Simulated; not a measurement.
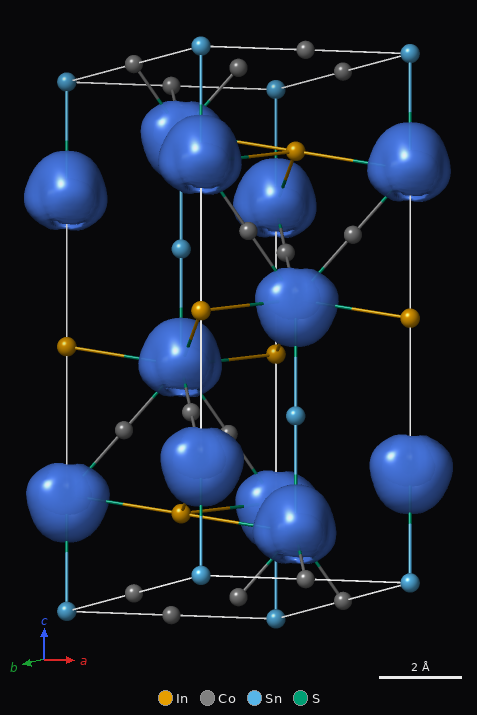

*InCo$_{3}$SnS$_{2}$. Isosurface of the electron localisation function at 0.75 (blue), seen at an oblique angle. Core shells and regions of very low density are left out. Sticks mark near contacts.*

Space group R-3m; a cell that goes back to a database of computed crystals (as listed there, or changed since), not necessarily the ambient phase; computed without spin polarisation.

Computed with an electronic-structure code, DFT LDA, scalar-relativistic, plane waves, PAW.

In a PAW calculation such maps are meaningful between the atoms, not at the nuclei.

### What do the ELF domains correspond to?

The ELF exceeds this value in six regions wrapped around S (the valence shell of each), counted in one cell of 21 atoms. Any copies at cell faces, edges or corners count once. Along the contacts the grid gives the following. Co–S (2.12 Å): the ELF peaks at about 0.80 in the valence shell of S, 0.8 Å from its nucleus, and is about 0.45 at the midpoint. Sn–S (2.91 Å): the ELF peaks at about 0.95 in the valence shell of S, 0.8 Å from its nucleus, and drops to about 0.20 between the two atoms.

Cost: the LDA cell relaxation behind this (7 atoms in its input) took 1.9 min of wall time on 2 threads of Intel Xeon at 2.7 GHz, with a peak memory of 0.74 GiB. The command was `dft run input.yaml --threads 2 --pin off --max-ram 5120MiB --backend cpu --events-out ev --progress --plain --runs-dir out`. The host was shared with other jobs. The program was a development build.
